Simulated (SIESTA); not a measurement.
## A series of single points on TiO$_{2}$

System: TiO$_{2}$ (P4₂/mnm, 6 atoms in the cell).
Method: Kohn-Sham DFT of a periodic cell, AM05, PseudoDojo 0.4 standard, converted to PSML, no spin polarisation (SIESTA 5.4.2).

The 7 runs differ only in the geometry, by an even scaling of the cell at fixed fractional positions. The structure derives from a Materials Project entry.

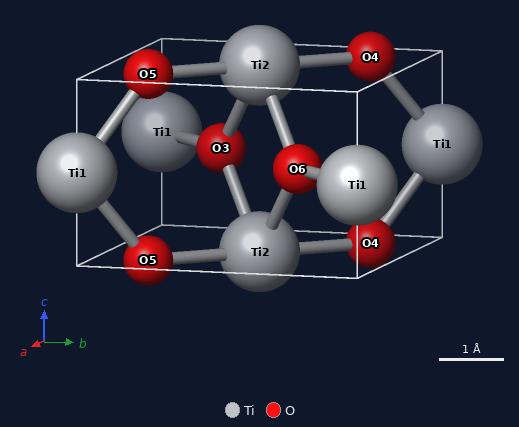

Figure 1. The structure of run 4 (ball-and-stick view of the cell of the calculation, seen slightly off an axis; atoms are numbered from 1 in the order of the input).

### Input of run 4
```
SystemName                      TiO2
SystemLabel                     TiO2
NumberOfSpecies                 2
NumberOfAtoms                   6
%block ChemicalSpeciesLabel
  1  22 Ti
  2   8 O
%endblock ChemicalSpeciesLabel

LatticeConstant                 1.0 Ang
%block LatticeVectors
     4.5998373239     0.0000000000     0.0000000000
     0.0000000000     4.5998373239     0.0000000000
     0.0000000000     0.0000000000     2.9592135600
%endblock LatticeVectors
AtomicCoordinatesFormat         Fractional
%block AtomicCoordinatesAndAtomicSpecies
     0.0000000000     0.0000000000     0.5000000000  1  Ti
     0.5000000000     0.5000000000     0.0000000000  1  Ti
     0.3043213200     0.3043213200     0.5000000000  2  O
     0.1956786800     0.8043213200     0.0000000000  2  O
     0.8043213200     0.1956786800     0.0000000000  2  O
     0.6956786800     0.6956786800     0.5000000000  2  O
%endblock AtomicCoordinatesAndAtomicSpecies

%block kgrid.MonkhorstPack
    4   0   0  0.0
    0   4   0  0.0
    0   0   6  0.0
%endblock kgrid.MonkhorstPack
XC.Functional                   GGA
XC.Authors                      AM05
PAO.BasisSize                   DZP
PAO.EnergyShift                 0.002 Ry
Mesh.Cutoff                     800 Ry
OccupationFunction              FD
ElectronicTemperature           0.05 eV
MaxSCFIterations                120
SCF.MustConverge                false
SCF.Mixer.Method                Pulay
SCF.Mixer.Weight                0.25
SCF.Mixer.History               8
SCF.DM.Tolerance                5.0e-05
SCF.H.Tolerance                 1.0e-03 eV
WriteForces                     true
Charge.Mulliken                 end
```

Command:
```bash
siesta < TiO2.fdf > TiO2.out 2>&1
```

Lattice vectors (Å) and fractional positions of run 4:
```
   4.599837    0.000000    0.000000
   0.000000    4.599837    0.000000
   0.000000    0.000000    2.959214
Ti  0.000000  0.000000  0.500000
Ti  0.500000  0.500000  0.000000
O   0.304321  0.304321  0.500000
O   0.195679  0.804321  0.000000
O   0.804321  0.195679  0.000000
O   0.695679  0.695679  0.500000
```

Run 6 differs from it as follows:
```diff
-     4.5998373239     0.0000000000     0.0000000000
-     0.0000000000     4.5998373239     0.0000000000
-     0.0000000000     0.0000000000     2.9592135600
+     4.6603684408     0.0000000000     0.0000000000
+     0.0000000000     4.6603684408     0.0000000000
+     0.0000000000     0.0000000000     2.9981550462
```

### Results, with one run withheld

```csv
run,volume per atom (Å³),"free energy per atom, from the lowest run given (meV)",pressure (GPa),gap on the mesh (eV)
1,9.809,31.96,17.14,1.81
2,10.018,13.83,10.84,1.76
3,10.227,3.42,5.24,1.71
4,10.435,0.00,0.10,1.67
5,10.644,2.90,−4.45,1.62
6,10.853,?,?,?
7,11.062,24.97,−12.23,1.53
```

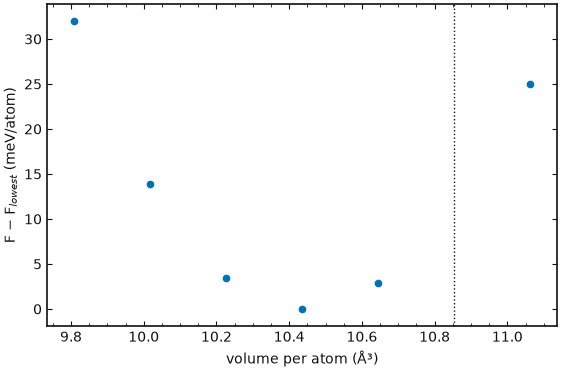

Figure 2. Free energy per atom of the runs given; the dotted line marks run 6.

Estimate the energy of run 6 from the others.

A cubic polynomial in V^(−2/3) (the Birch–Murnaghan form), fitted to the 6 runs given, misses them by at most 0.03 meV per atom. With x = V^(−2/3) − 0.21053 Å⁻², it reads F = 0.5976 + 960.59 x + 4.0202e+05 x² + 2.8204e+05 x³ (meV per atom). At run 6 it gives 11.38 meV per atom, and the run itself gives 11.40. The slope of the fit gives a pressure −dF/dV of −8.54 GPa there, and the run prints −8.54 GPa. The fit has its minimum at 10.441 Å³ per atom, where V d²F/dV² gives 240 GPa. Cell shape and fractional positions are held, so this is the stiffness under even scaling; the relaxed bulk modulus wasn't computed. The gap on the mesh goes, without turning, from 1.81 eV in run 1 to 1.53 eV in run 7; run 6 has 1.58 eV. These are gaps of this functional on this mesh, which can miss the band edges; they aren't the measured gap.

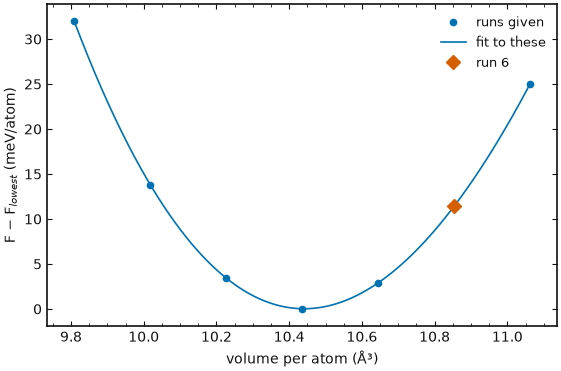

Figure 3. The fit and the withheld run.

### Some lines of the output (run 6)
```
[...]
outcell: Cell volume (Ang**3)        :     65.1170
stepf: Fermi-Dirac step function
siesta: Etot    =     -5001.977680
siesta: FreeEng =     -5001.977680
        iscf     Eharris(eV)        E_KS(eV)     FreeEng(eV)     dDmax    Ef(eV) dHmax(eV)
siesta: E_KS(eV) =            -5024.9216
siesta: E_KS - E_eggbox =     -5024.9216
siesta: Etot    =     -5024.921641
siesta: FreeEng =     -5024.921641
siesta:         Fermi =      -7.579168
siesta: Cell volume =         65.117031 Ang**3
    Orbital volume contribution        =           4.666786 eV
```

Notes on the run: xc_check: WARNING: Pseudopotential generated with GGA PBEsol functional. Points of doubt noted for this run: mulliken charges of long orbitals. With a small basis of atomic orbitals these values can differ much from converged plane-wave results.

Run times: 7 timed runs behind this (AM05 single point; inputs of 6 atoms) took 81 to 94 s of wall time each (median 86 s), on one thread of Intel Xeon 6975P-C (Granite Rapids). Launch command of the longest: `siesta TiO2.fdf > TiO2.out 2>&1`. The hosts were shared with other jobs.
